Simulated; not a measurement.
NF3: single-point calculation

NF3 (molecule in a box, 4 atoms in the cell), computed with DFT PBE+D3(BJ), scalar-relativistic, plane waves, PAW, no spin polarisation.

The structure derives from an entry of the Crystallography Open Database. It belongs to a series of runs on one base structure; here: the molecular layer at its places in the relaxed adsorbed structure. Figures and captions count atoms from 1; the log counts them from 0 in places.

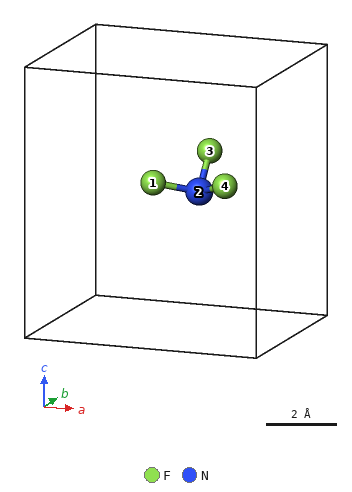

*The input geometry (ball-and-stick view of the cell of the calculation, with the vacuum cut short, seen slightly off an axis; atoms are numbered from 1 in the order of the input).*

## Input file
```yaml
crystal:
  lattice:
    - [7.1108223448, 0.0, 0.0]
    - [0.0, 5.7468700892, 0.0]
    - [0.0, 0.0, 25.6930115911]
  atoms:
    - { symbol: F, position: [0.3413742971, 0.6959840556, 0.6909364658] }
    - { symbol: "N", position: [0.4959384993, 0.8410682585, 0.6771682517] }
    - { symbol: F, position: [0.4894830388, 1.0078107538, 0.7154915097] }
    - { symbol: F, position: [0.649288969, 0.7009752413, 0.6937432146] }
basis:
  ecutwfc: 420
kpoints:
  mp_grid: { grid: [3, 3, 1] }
hamiltonian:
  xc: pbe
  dispersion: d3bj
scf:
  occupations: { method: gaussian, width: 0.1 }
output:
  forces: true
  eigenvalues: true
  write_density: true
  volumetric_format: npy
efield:
  axis: 3
  dipole_correction: true
  ramp_width: 0.04
```

Run as:
```bash
dft run input.yaml --threads 4 --pin off --max-ram 10240MiB --backend cpu --events-out ev --progress --plain --runs-dir out
```

## Log
```
Engine: dft, aarch64-unknown-linux-gnu
Pseudopotentials: kind: paw
Pseudopotential: F, paw, valence charge 7, recommended cutoff 420 eV (normal), F.paw
Pseudopotential: N, paw, valence charge 5, recommended cutoff 420 eV (normal), N.paw
Functional definition: PBE
  parameter kappa = 0.804
  parameter beta = 0.06672455060314922
  exchange = pbe_x(kappa = kappa, mu = beta*pi^2/3)
  correlation = pbe_c(beta = beta)
Crystal: 4 atoms, lattice volume = 1049.944 Å³
Basis set: ecut = 420 eV, 20545 PW (Γ), exchange–correlation on 96×80×360 points (8 copies of the dense FFT grid, shifted against one another)
Bands: 17, of which v1, the nominal top of the filled ones, is band 13 counted from 1 (12 counted from 0)
Symmetry: 1 space group operations
Space group: P1 (ITA 1), of the structure as read, at distance tolerance 1.0e-4 Å
k-points: 5 of 9 (time reversal used)
Non-local potential: F, projectors of the file, l = 0: 2, l = 1: 2, l = 2: 1
Non-local potential: N, projectors of the file, l = 0: 2, l = 1: 2, l = 2: 1
PAW form: soft (Blöchl's): semilocal exchange-correlation on the pseudo side does not see the compensation charge
PAW one-centre angular grid: F, 110 points (default); XC on 64 Gauss nodes
PAW one-centre angular grid: N, 110 points (default); XC on 64 Gauss nodes
Initial density: superposition of atomic densities (neutral atoms: chi_scale 0, normalization atom), corrected by the library's trained network
Initial wavefunctions: pseudopotential atomic-orbital guess
Functional: x = pbe(κ = 0.804, μ = 0.2195149727645171), c = pbe(β = 0.06672455060314922)
SCF iter   1: F=—  HF=-2802.761829 eV  |F-HF|=—  |Δ(HF+E_count)|=         —  Δρ=1.60e-3  dr2=1.64e-2  ethr=1.77e-3  p=-0.065 e·Å  D=-1.11e-2 V/Å  ΔV_dip=0.29 eV  dr2_dipole=7.53e-5  V_vac-E_F(+/−)=5.64/5.36 eV  ⟨swp⟩=4.4  Hψ=436  notcnv=0
efield: sawtooth ramp at fractional position 0.1763 (placed from the atoms, in the widest stretch of the axis that holds none; the zero of the levels goes with the place), width 0.0400; the density the first Hamiltonian is built on has a dipole p = -0.065 e·Å; the dipole correction subtracts the counter field D = -1.11e-2 V/Å, which shifts the + side's vacuum level by +0.29 eV against the − side's; the planar-averaged density in the ramp window peaks in size at 2.1e-7 e/Å³
preconditioner: auto → Resta (q_TF=auto, 1.473 Å⁻¹)  ε∞=1.2  [insulator: Δε(μ)=6.665 eV  Ē_g=11.561 eV  σ=0.100 eV  W_gap=1.00  n_scr=60 (ndim 8)  ℏωp=5.1 eV  f_vac=0.912  D(μ)=0.00/eV (n_scr^D=0)  ε∞_Penn≈1.2  vacuum switching on, ρ_ref=9.7e-3 e/Å³]
SCF iter   2: F=—  HF=-2802.765055 eV  |F-HF|=—  |Δ(HF+E_count)|=   3.23e-3  Δρ=1.03e-3  dr2=6.16e-3  ethr=6.32e-5  p=-0.050 e·Å  D=-8.56e-3 V/Å  ΔV_dip=0.22 eV  dr2_dipole=3.86e-5  V_vac-E_F(+/−)=5.68/5.46 eV  ⟨swp⟩=2.0  Hψ=190  notcnv=0
SCF iter   3: F=—  HF=-2802.766297 eV  |F-HF|=—  |Δ(HF+E_count)|=   1.24e-3  Δρ=4.69e-4  dr2=1.54e-3  ethr=2.37e-5  p=-0.041 e·Å  D=-7.13e-3 V/Å  ΔV_dip=0.18 eV  dr2_dipole=7.08e-6  V_vac-E_F(+/−)=5.65/5.47 eV  ⟨swp⟩=2.0  Hψ=145  notcnv=0
SCF iter   4: F=—  HF=-2802.767368 eV  |F-HF|=—  |Δ(HF+E_count)|=   1.07e-3  Δρ=1.53e-4  dr2=1.43e-4  ethr=5.92e-6  p=-0.036 e·Å  D=-6.14e-3 V/Å  ΔV_dip=0.16 eV  dr2_dipole=1.96e-6  V_vac-E_F(+/−)=5.63/5.48 eV  ⟨swp⟩=3.0  Hψ=140  notcnv=0
SCF iter   5: F=—  HF=-2802.767804 eV  |F-HF|=—  |Δ(HF+E_count)|=   4.36e-4  Δρ=3.85e-5  dr2=9.66e-6  ethr=5.50e-7  p=-0.032 e·Å  D=-5.50e-3 V/Å  ΔV_dip=0.14 eV  dr2_dipole=5.63e-8  V_vac-E_F(+/−)=5.63/5.49 eV  ⟨swp⟩=2.0  Hψ=140  notcnv=0
SCF iter   6: F=—  HF=-2802.767765 eV  |F-HF|=—  |Δ(HF+E_count)|=   3.95e-5  Δρ=1.75e-5  dr2=2.09e-6  ethr=3.71e-8  p=-0.031 e·Å  D=-5.35e-3 V/Å  ΔV_dip=0.14 eV  dr2_dipole=2.74e-8  V_vac-E_F(+/−)=5.63/5.49 eV  ⟨swp⟩=2.0  Hψ=135  notcnv=0
SCF iter   7: F=-2802.767768 eV  HF=-2802.767768 eV  |F-HF|=1.35e-7  |Δ(HF+E_count)|=   3.35e-6  Δρ=3.17e-6  dr2=4.84e-8  ethr=3.85e-10  p=-0.031 e·Å  D=-5.30e-3 V/Å  ΔV_dip=0.14 eV  dr2_dipole=3.93e-10  V_vac-E_F(+/−)=5.63/5.49 eV  ⟨swp⟩=7.4  Hψ=474  notcnv=0
SCF 1 converged in 7 iterations: F = -2802.767768 eV  dr2 = 4.84e-8
  greatest PAW one-centre occupation: 0.938 electrons in one spin orbital (limit 2), on the F atom at site 0 (counted from 0), in its partial waves of l = 0
SCF converged after 7 iterations
Free energy (F): -2802.767768 eV
Harris-Foulkes:  -2802.767768 eV  (|F-HF|=1.35e-7)
Internal energy: -2802.767768 eV  (E = F + TS)
E sigma→0 (E₀):  -2802.767768 eV
Fermi energy:    -5.197046 eV
Dipole field:    D = -0.005287 V/Å  (p = -0.030674 e·Å, saw-weighted, corrected)
Work function:   Φ+ = 5.6285 eV   Φ− = 5.4926 eV
Levels:          The Fermi level and band energies are counted from a zero that moves with the ramp; work functions are not
--- Per-component energies (eV) ---
  E_band       = -444.205523
  E_kinetic    = 734.588453
  E_local      = -9499.111061  (includes V_loc(G=0)·N_el)
  E_nonlocal   = 265.671914
  E_hartree    = 4321.651072
  E_xc         = -294.307876
  E_vxc        = -376.340917  (∫ρ·V_xc dr)
  E_paw        = -724.560709  (= ΣΔE_a)
  E_vpaw       = -212.319186  (= ΣTr[D̂ρ^β])
  E_aug_tail   = 0.006153  (compensation charges beyond the density's cutoff)
  E_efield     = 0.000081  (sawtooth field / dipole correction)
  E_vefield    = -0.002220  (∫n·V_field dr)
  E_ewald      = 2393.330508
  E_disp       = -0.036305  (pairwise vdW)
  E_smearing   = -0.000000  (= −TS)
  E_closure    = -0.000000  (closes the sum)
  Σ components = -2802.767768   (vs F -2802.767768, Δ=0.00e0)
--- Forces (eV/Å), atoms counted from 1 ---
  atom   1  F      0.29044579     0.29011108    -0.14734151
  atom   2  N     -0.03109088    -0.75124372     0.12956681
  atom   3  F     -0.00356643     0.19657550     0.16844652
  atom   4  F     -0.25581042     0.26448295    -0.15030819
  max |Σ_I F_I| component: 3.64e-4 eV/Å
--- Band table (eV; the first three rows and the last of 5) ---
  k-point 0: bands = ["-33.9409", "-30.9759", "-30.5745", "-20.4748", "-15.4234", "-15.2197", "-13.6800", "-11.4590", "-11.3606", "-10.3774", "-10.2248", "-9.8884", "-8.4976", "-1.9005", "-1.7122", "-1.0780", "-0.3545"]
  k-point 1: bands = ["-33.9403", "-30.9770", "-30.5745", "-20.4711", "-15.4248", "-15.2229", "-13.6804", "-11.4578", "-11.3473", "-10.4023", "-10.2239", "-9.8812", "-8.4975", "-1.8908", "-1.7112", "-1.0793", "0.1733"]
  k-point 2: bands = ["-33.9408", "-30.9758", "-30.5746", "-20.4744", "-15.4226", "-15.2207", "-13.6793", "-11.4605", "-11.3588", "-10.3768", "-10.2288", "-9.8915", "-8.4967", "-1.8570", "-1.7456", "-1.0707", "-0.0140"]
  k-point 4: bands = ["-33.9403", "-30.9770", "-30.5746", "-20.4708", "-15.4240", "-15.2240", "-13.6797", "-11.4593", "-11.3455", "-10.4017", "-10.2278", "-9.8844", "-8.4967", "-1.8495", "-1.7377", "-1.0714", "0.4934"]
```

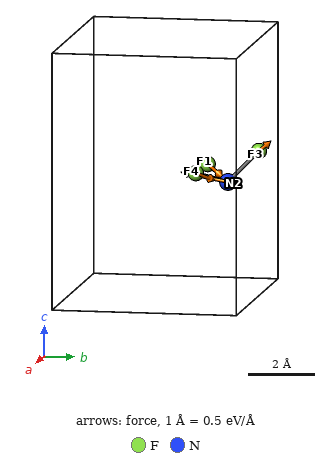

*Forces on the atoms as orange arrows (ball-and-stick view of the cell of the calculation, with the vacuum cut short, seen slightly off an axis; atoms are numbered from 1 in the order of the input).*

The largest act on N2 (0.76 eV/Å); F1 (0.44 eV/Å); F4 (0.40 eV/Å); F3 (0.26 eV/Å). The geometry is not a stationary point of this energy.

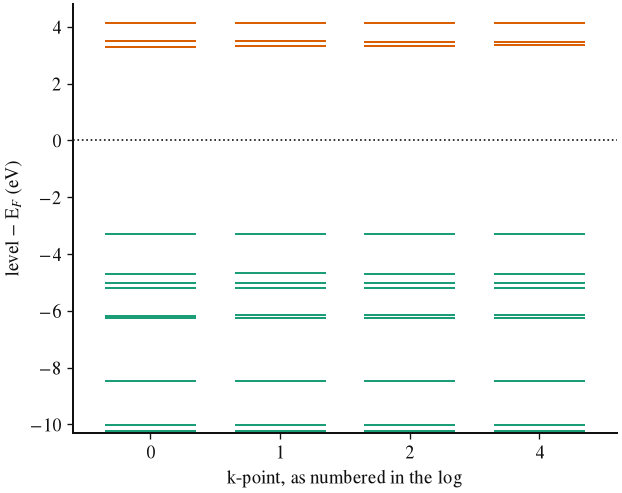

*Kohn–Sham levels near the Fermi level (dotted) at the few k-points that the log prints; levels within 0.02 eV of each other stand side by side.*

Among these points the highest filled and lowest empty levels are 6.60 eV apart, which is the gap on the mesh.

## Summary

- outcome: converged
- electrons treated: 26
- free energy: −2802.7678 eV
- Fermi energy: −5.197 eV
- gap on the k-point mesh: 6.60 eV
- largest force (length of the vector): 0.763 eV/Å
- hardware: 4 threads of Arm Neoverse V2, 24 GiB of memory available, shared host
- wall time: 2.3 s (CPU time 8.4 s)
- peak memory: 0.98 GiB
